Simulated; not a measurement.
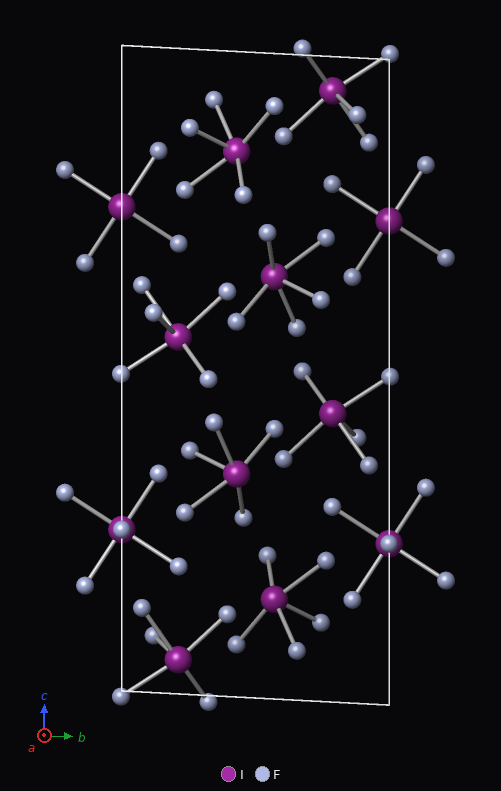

Ball-and-stick drawing of the structure, looking along the a axis. The unit cell is outlined; an atom on or near a face, edge or corner is repeated at each equivalent position. Finite groups of bonded atoms are drawn whole.

The lattice constants are a = 6.801 Å, b = 8.199 Å, c = 17.991 Å, α = 92.76°, β = 90.00°, γ = 114.50°.

The composition is IF$_{5}$.

> To which lattice type does it belong?

Base-centred monoclinic.

> To which atoms is each I bonded?

Five F in a distorted square pyramidal arrangement at about 1.8 to 1.9 Å.

> Which atoms are bonded to F?

Each F has one I at about 1.8 to 1.9 Å.

> How far does the bonding extend?

The bonds build separate IF5 groups.

Its origin is a structure listed in the Materials Project. Earlier steps of the study may have refined or changed the cell and positions. The program was used for an electronic-structure calculation on it.

The run behind this (60 atoms in its input) took 5.7 min on 4 threads of Intel Xeon at 2.7 GHz, with a peak memory of 6.6 GiB. The host was shared, so the time is rough. The program was a development build.
